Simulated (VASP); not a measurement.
# HfS: optical-spectrum calculation (part 1 of 3)

The run: optical-spectrum calculation of HfS (P1, 2 atoms in the cell). Method and program: Kohn-Sham DFT of a periodic cell, PBE with TS, VASP PAW PBE potentials, recommended, no spin polarisation (VASP 6.6.1).

The structure derives from a Materials Project entry. It belongs to a series of runs on one base structure; here: cell strained at random at fixed volume.

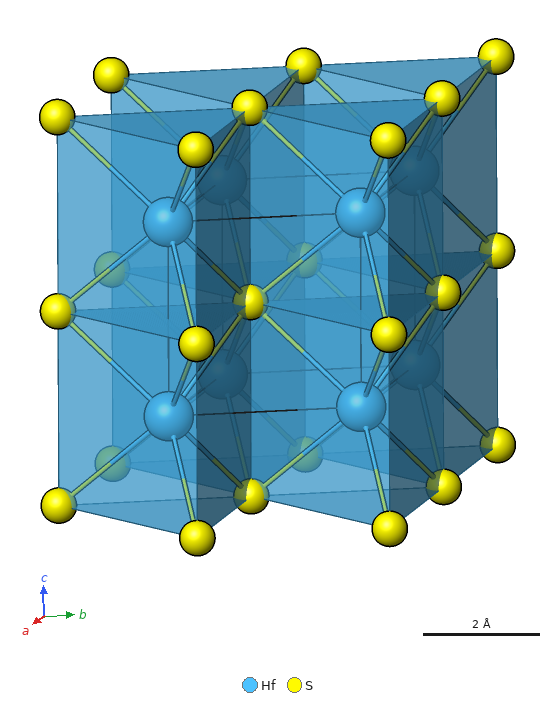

The input geometry (polyhedral view of the cell of the calculation, seen slightly off an axis; polyhedra are completed across the faces of the cell).

Key numbers

```csv
quantity,value
outcome,converged
space group (tolerance 0.01 Å),P1 (1)
electrons treated,16
free energy,−18.2489 eV
dispersion energy,−1.2031 eV
Fermi energy of the self-consistent step,8.054 eV
gap on the k-point mesh,0.26 eV
pressure,−6.03 GPa
largest force (length of the vector),0.160 eV/Å
hardware,"1 thread of AMD EPYC (Zen 5), 450 GiB of memory available, shared host"
```

Remarks

Spin–orbit coupling is left out, which matters for Hf.

INCAR
```
SYSTEM = HfS
PREC = Accurate
ENCUT = 520
EDIFF = 1E-6
ISMEAR = 0
SIGMA = 0.01
LREAL = .FALSE.
LASPH = .TRUE.
NELM = 100
ALGO = Normal
ISIF = 2
LWAVE = .FALSE.
LCHARG = .FALSE.
GGA = PE
IVDW = 2
LOPTICS = .TRUE.
NBANDS = 40
NEDOS = 2000
CSHIFT = 0.05
```

KPOINTS
```
regular mesh
0
G
  9 9 8
  0 0 0
```

POSCAR
```
HfS
3.3041
    0.999978208892      0.000254229594      0.007267031869
   -0.499769074786      0.901591658848     -0.005006507067
    0.007361460004     -0.001606186253      1.046399624709
Hf S
1 1
Direct
    0.0000000000      0.0000000000      0.0000000000
    0.6666666667      0.3333333333      0.5000000000
```

Launch command:
```bash
cat potpaw_PBE.64/Hf_pv/POTCAR potpaw_PBE.64/S/POTCAR > POTCAR
mpirun -np 1 vasp_std > vasp.out
```

OSZICAR
```
N       E                     dE             d eps       ncg     rms          rms(c)
DAV:   1     0.739265315394E+02    0.73927E+02   -0.57947E+03 26008   0.372E+02
DAV:   2    -0.147149297547E+02   -0.88641E+02   -0.82459E+02 31672   0.129E+02
DAV:   3    -0.176307496058E+02   -0.29158E+01   -0.28879E+01 31776   0.186E+01
DAV:   4    -0.176373869117E+02   -0.66373E-02   -0.66369E-02 29176   0.913E-01
DAV:   5    -0.176374024655E+02   -0.15554E-04   -0.15554E-04 31312   0.467E-02    0.460E+01
DAV:   6    -0.171037718591E+02    0.53363E+00   -0.32665E-02 32384   0.219E+00    0.309E+01
DAV:   7    -0.170674164987E+02    0.36355E-01   -0.67733E-02 30712   0.169E+00    0.187E+00
DAV:   8    -0.170459803248E+02    0.21436E-01   -0.11468E-02 28832   0.728E-01    0.872E-01
DAV:   9    -0.170458731316E+02    0.10719E-03   -0.17690E-03 29848   0.163E-01    0.647E-01
DAV:  10    -0.170458267214E+02    0.46410E-04   -0.60793E-05 30768   0.341E-02    0.176E-01
DAV:  11    -0.170458169891E+02    0.97323E-05   -0.30018E-06 30680   0.116E-02    0.245E-02
DAV:  12    -0.170458168872E+02    0.10184E-06   -0.11317E-06 30160   0.453E-03
   1 F= -.18248905E+02 E0= -.18248905E+02  d E =-.444694E-18
 imaginary and real dielectric function
```

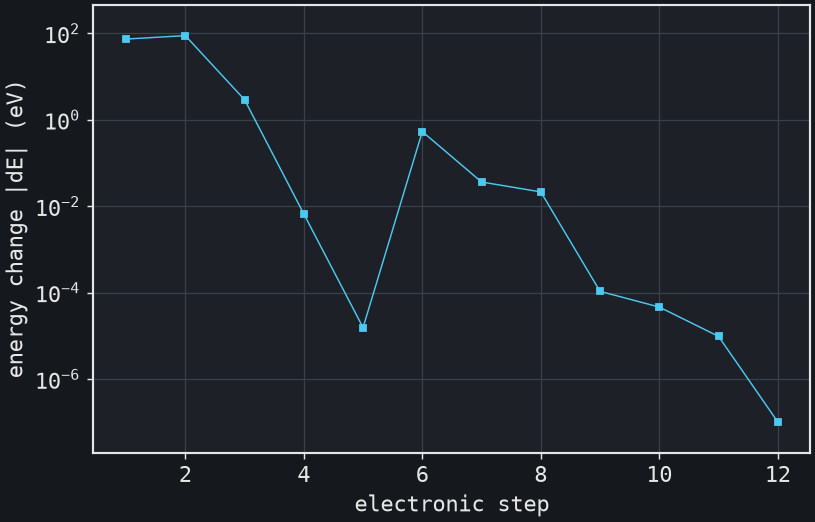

Convergence of the self-consistent field: energy change |dE| against the electronic step. It takes 12 electronic steps. The density is held fixed in the first few steps, and dE rises again when its update begins.

Parts of OUTCAR
```
SYSTEM = HfS
   PREC = Accurate
   ENCUT = 520
   EDIFF = 1E-6
   ISMEAR = 0
   LREAL = .FALSE.
   LASPH = .TRUE.
   NELM = 100
   ISIF = 2
   GGA = PE
   IVDW = 2
  IVDW =   2
  VDW_C6AU =   1274.800   134.000 au
  VDW_ALPHA =   99.520  19.600 au
  VDW_R0AU =    4.214   3.855 au
  VDW_RADIUS =    50.000 A
  VDW_IDAMPF =  0
  VDW_S6 =     1.000
  VDW_SR =     0.940
  VDW_D =    20.000

 ion  position               nearest neighbor table
   1  0.000  0.000  0.000-   2 2.57   2 2.58   2 2.60   2 2.61   2 2.63   2 2.64
   2  0.667  0.333  0.500-   1 2.57   1 2.58   1 2.60   1 2.61   1 2.63   1 2.64

  LATTYP: Found a triclinic cell.
 ALAT       =     3.3041153519
 B/A-ratio  =     1.0312761082
 C/A-ratio  =     1.0464218891
 COS(alpha) =     0.0042617867
 COS(beta)  =     0.0143010881
 COS(gamma) =     0.4852621745

  Lattice vectors:

 A1 = (   3.3040280000,   0.0008400000,   0.0240110000)
 A2 = (   1.6527410000,   2.9797890000,   0.0074690000)
 A3 = (   0.0243230000,  -0.0053070000,   3.4574090000)

Analysis of symmetry for initial positions (statically):
=====================================================================
 Subroutine PRICEL returns:
 Original cell was already a primitive cell.

 Routine SETGRP: Setting up the symmetry group for a
 triclinic supercell.

 Subroutine GETGRP returns: Found  1 space group operations
 (whereof  1 operations were pure point group operations)
 out of a pool of  2 trial point group operations.

The static configuration has the point symmetry C_1 .

Analysis of symmetry for dynamics (positions and initial velocities):
=====================================================================
 Subroutine PRICEL returns:
 Original cell was already a primitive cell.

 Routine SETGRP: Setting up the symmetry group for a
 triclinic supercell.

 Subroutine GETGRP returns: Found  1 space group operations
 (whereof  1 operations were pure point group operations)
 out of a pool of  2 trial point group operations.

The dynamic configuration has the point symmetry C_1 .

 Subroutine INISYM returns: Found  1 space group operations
 (whereof  1 operations are pure point group operations),
 and found     1 'primitive' translations

----------------------------------------------------------------------------------------

                                     Primitive cell

  volume of cell :      34.0326

  direct lattice vectors                    reciprocal lattice vectors
     3.304028000  0.000840000  0.024011000     0.302631828  0.167744075 -0.001871545
    -1.651287000  2.978949000 -0.016542000    -0.000089081  0.335642347  0.000515826
     0.024323000 -0.005307000  3.457409000    -0.002102142  0.000440935  0.289249398

  length of vectors
     3.304115352  3.406047495  3.457498628     0.346016763  0.335642756  0.289257372

  position of ions in fractional coordinates (direct lattice)
     0.000000000  0.000000000  0.000000000
     0.666666667  0.333333333  0.500000000

  ion indices of the primitive-cell ions
   primitive index   ion index
                 1           1
                 2           2

----------------------------------------------------------------------------------------

 KPOINTS: regular mesh

Automatic generation of k-mesh.
 Grid dimensions read from file:
 generate k-points for:    9    9    8

 Generating k-lattice:

  Cartesian coordinates                     Fractional coordinates (reciprocal lattice)
     0.033625759  0.018638231 -0.000207949     0.111111111  0.000000000 -0.000000000
    -0.000009898  0.037293594  0.000057314     0.000000000  0.111111111 -0.000000000
    -0.000262768  0.000055117  0.036156175    -0.000000000  0.000000000  0.125000000

  Length of vectors
     0.038446307  0.037293640  0.036157172

  Shift w.r.t. Gamma in fractional coordinates (k-lattice)
     0.000000000  0.000000000  0.000000000

 Subroutine IBZKPT returns following result:
 ===========================================

 Found    325 irreducible k-points:

 Following reciprocal coordinates:
            Coordinates               Weight
  0.000000  0.000000  0.000000      1.000000
  0.111111  0.000000  0.000000      2.000000
  0.222222  0.000000  0.000000      2.000000
  0.333333  0.000000  0.000000      2.000000
  0.444444  0.000000  0.000000      2.000000
 -0.000000  0.111111 -0.000000      2.000000
  0.111111  0.111111  0.000000      2.000000
  0.222222  0.111111  0.000000      2.000000
  0.333333  0.111111  0.000000      2.000000
  0.444444  0.111111  0.000000      2.000000
 -0.444444  0.111111 -0.000000      2.000000
 -0.333333  0.111111 -0.000000      2.000000
 -0.222222  0.111111 -0.000000      2.000000
 -0.111111  0.111111 -0.000000      2.000000
  0.000000  0.222222  0.000000      2.000000
  0.111111  0.222222  0.000000      2.000000
  0.222222  0.222222  0.000000      2.000000
  0.333333  0.222222  0.000000      2.000000
  0.444444  0.222222  0.000000      2.000000
 -0.444444  0.222222 -0.000000      2.000000
 -0.333333  0.222222  0.000000      2.000000
 -0.222222  0.222222 -0.000000      2.000000
 -0.111111  0.222222 -0.000000      2.000000
 -0.000000  0.333333  0.000000      2.000000
 [... further k-points ...]
   k-points           NKPTS =    325   k-points in BZ     NKDIM =    325   number of bands    NBANDS=     40
   number of dos      NEDOS =   2000   number of ions     NIONS =      2
   total plane-waves  NPLWV =  21952
   dimension x,y,z NGX =    28 NGY =   28 NGZ =   28
   dimension x,y,z NGXF=    56 NGYF=   56 NGZF=   56
   ions per type =               1   1
   NGX,Y,Z   is equivalent  to a cutoff of  14.09, 13.67, 13.46 a.u.
   NGXF,Y,Z  is equivalent  to a cutoff of  28.18, 27.33, 26.93 a.u.
 SYSTEM =  HfS
   PREC   = accura    normal or accurate (medium, high low for compatibility)
   ISTART =      0    job   : 0-new  1-cont  2-samecut
   ICHARG =      2    charge: 1-file 2-atom 10-const
   ISPIN  =      1    spin polarized calculation?
   LNONCOLLINEAR =      F non collinear calculations
   LSORBIT =      F    spin-orbit coupling
   LASPH  =      T    aspherical Exc in radial PAW
   ENCUT  =  520.0 eV  38.22 Ry    6.18 a.u.   6.14  6.33  6.43*2*pi/ulx,y,z
   NELM   =    100;   NELMIN=  2; NELMDL= -5     # of ELM steps
   EDIFF  = 0.1E-05   stopping-criterion for ELM
   LREAL  =      F    real-space projection
   EDIFFG = 0.1E-04   stopping-criterion for IOM
   NSW    =      0    number of steps for IOM
   IBRION =     -1    ionic relax: 0-MD 1-quasi-New 2-CG
   NFREE  =      0    steps in history (QN), initial steepest desc. (CG)
   ISIF   =      2    stress and relaxation
   ISYM   =      2    0-nonsym 1-usesym 2-fastsym
   POTIM  = 0.5000    time-step for ionic-motion
   TEBEG  =    0.0;   TEEND  =   0.0 temperature during run
   PSTRESS=    0.0 pullay stress
   NELECT =      16.0000    total number of electrons
   NUPDOWN=      -1.0000    fix difference up-down
   EMIN   =  10.00;   EMAX   =-10.00  energy-range for DOS
   EFERMI =   0.00;   METHOD = LEGACY
   ISMEAR =     0;   SIGMA  =   0.01  broadening in eV -4-tet -1-fermi 0-gaus
   EFERMI_NEDOS =   21; number of points for ismear=-14 and -15
   IALGO  =     38    algorithm
   IMIX   =      4    mixing-type and parameters
     AMIX     =   0.40;   BMIX     =  1.00
     AMIX_MAG =   1.60;   BMIX_MAG =  1.00
  volume/ion in A,a.u.               =      17.02       114.83
  Fermi-wavevector in a.u.,A,eV,Ry     =   1.272965  2.405554 22.047408  1.620439
  Thomas-Fermi vector in A             =   2.405814
   LORBIT       =      0    0 simple, 1 ext, 2 COOP (PROOUT), +10 PAW based schemes
   GGA     = PE    functional components
   LHFCALC =     F    Hartree Fock is set to
   AEXX    =    0.0000 exact exchange contribution
   IVDW    =     2    specifies the selected vdW correction
   LEPSILON=     F    determine dielectric tensor
   LRPA    =     F    only Hartree local field effects (RPA)
 non-spin polarized calculation
 Gauss-broadening in eV      SIGMA  =   0.01
  energy-cutoff  :      520.00
  volume of cell :       34.03
 maximum number of plane-waves:       927
 NGX is ok and might be reduce to    28
   NGX = 13   NGY = 13   NGZ = 13

 number of electron      16.0000000 magnetization

 Free energy of the ion-electron system (eV)
  ---------------------------------------------------
  ext. energy  EPLUGINS =         0.00000000
  ---------------------------------------------------
  free energy    TOTEN  =       -17.04581689 eV

  energy without entropy =      -17.04581689  energy(sigma->0) =      -17.04581689

 E-fermi :   8.0539     XC(G=0): -11.6439     alpha+bet :-13.8545

 val. band max:        7.9979684611   @ k =   0.3333   0.3333   0.0000
 cond. band min:       8.2585555251   @ k =  -0.1111   0.1111   0.3750
 fundamental gap:      0.2605870640
 Fermi energy:         8.0539136323

 k-point     1 :       0.0000    0.0000    0.0000
  band No.  band energies     occupation
      1     -23.3604      2.00000
      2     -23.1024      2.00000
      3     -23.0439      2.00000
      4      -8.2774      2.00000
      5       3.9045      2.00000
      6       4.1101      2.00000
      7       4.3089      2.00000
      8       4.9064      2.00000
      9       9.6603      0.00000
     10      10.5605      0.00000
     11      10.6530      0.00000
     12      10.7858      0.00000
     13      11.2372      0.00000
     14      15.7136      0.00000
     15      16.0763      0.00000
     16      16.5703      0.00000
     17      20.0668      0.00000
     18      20.3355      0.00000
     19      20.5589      0.00000
     20      22.4221      0.00000

 k-point     2 :       0.1111    0.0000    0.0000
  band No.  band energies     occupation
      1     -23.3533      2.00000
      2     -23.1257      2.00000
      3     -23.0825      2.00000
      4      -8.1022      2.00000
      5       3.4201      2.00000
      6       3.9340      2.00000
      7       4.0748      2.00000
      8       5.2024      2.00000
      9      10.0978      0.00000
     10      10.4236      0.00000
     11      10.7527      0.00000
     12      10.9182      0.00000
     13      10.9658      0.00000
     14      15.4376      0.00000
     15      16.6640      0.00000
     16      17.6155      0.00000
     17      19.1671      0.00000
     18      20.3352      0.00000
     19      20.6299      0.00000
     20      24.4061      0.00000

 k-point     3 :       0.2222    0.0000    0.0000
  band No.  band energies     occupation
      1     -23.3352      2.00000
      2     -23.2349      2.00000
      3     -23.1273      2.00000
      4      -7.6287      2.00000
      5       2.0711      2.00000
      6       3.5390      2.00000
      7       4.1393      2.00000
      8       5.7627      2.00000
      9       9.2988      0.00000
     10      10.0714      0.00000
     11      11.0774      0.00000
     12      11.3718      0.00000
     13      12.0355      0.00000
     14      15.7799      0.00000
     15      18.0190      0.00000
     16      18.2200      0.00000
     17      18.7666      0.00000
     18      20.3320      0.00000
     19      21.7840      0.00000
     20      25.3263      0.00000

 k-point     4 :       0.3333    0.0000    0.0000
  band No.  band energies     occupation
      1     -23.3720      2.00000
      2     -23.3144      2.00000
      3     -23.1610      2.00000
      4      -7.0166      2.00000
      5       0.8142      2.00000
      6       3.1523      2.00000
      7       4.2032      2.00000
      8       5.8713      2.00000
      9       9.5391      0.00000
     10       9.7255      0.00000
     11      11.5406      0.00000
     12      11.6571      0.00000
     13      12.5066      0.00000
     14      16.9039      0.00000
     15      18.2476      0.00000
     16      18.3763      0.00000
     17      19.8633      0.00000
     18      20.3325      0.00000
     19      23.2327      0.00000
     20      24.3440      0.00000

 k-point     5 :       0.4444    0.0000    0.0000
  band No.  band energies     occupation
      1     -23.4601      2.00000
      2     -23.3008      2.00000
      3     -23.1819      2.00000
      4      -6.5497      2.00000
      5       0.0317      2.00000
      6       2.9273      2.00000
      7       4.2265      2.00000
      8       5.5787      2.00000
      9       9.4967      0.00000
     10      10.9766      0.00000
     11      11.5190      0.00000
     12      12.1397      0.00000
     13      12.5747      0.00000
     14      15.1430      0.00000
     15      19.0667      0.00000
     16      20.1042      0.00000
     17      20.3717      0.00000
     18      20.7596      0.00000
     19      23.5226      0.00000
     20      24.2940      0.00000

 [... the levels of 18 k-points are left out ...]

 k-point    24 :      -0.0000    0.3333    0.0000
  band No.  band energies     occupation
      1     -23.3809      2.00000
      2     -23.3215      2.00000
      3     -23.0995      2.00000
      4      -7.1108      2.00000
      5       0.7297      2.00000
      6       3.1375      2.00000
      7       4.5395      2.00000
      8       5.7532      2.00000
      9       9.5585      0.00000
     10       9.9644      0.00000
     11      11.5554      0.00000
     12      11.8124      0.00000
     13      12.7338      0.00000
     14      16.4773      0.00000
     15      17.8131      0.00000
     16      18.2783      0.00000
     17      19.8969      0.00000
     18      20.3314      0.00000
     19      23.3030      0.00000
     20      24.7322      0.00000

 [... further k-points ...]

 [bands above 20 left out]

------------------------ aborting loop because EDIFF is reached ----------------------------------------

  Hirshfeld charges:
            ion         q(e)
   ------------------------------
      1     Hf       0.20509084
      2     S       -0.20509084

  Tkatchenko/Scheffler method for vdW energy calculation

  Number of pair interactions contributing to vdW energy:   46231

  Edisp (eV):   -1.20309

  FORCE on cell =-STRESS in cart. coord.  units (eV):
  Direction    XX          YY          ZZ          XY          YZ          ZX
  --------------------------------------------------------------------------------------
  -------------------------------------------------------------------------------------
  Total      -0.26849    -1.86542    -1.70663    -0.01246     0.08997    -0.47760
  in kB     -12.64002   -87.81988   -80.34398    -0.58650     4.23542   -22.48421
  external pressure =      -60.27 kB  Pullay stress =        0.00 kB

 VOLUME and BASIS-vectors are now :
```
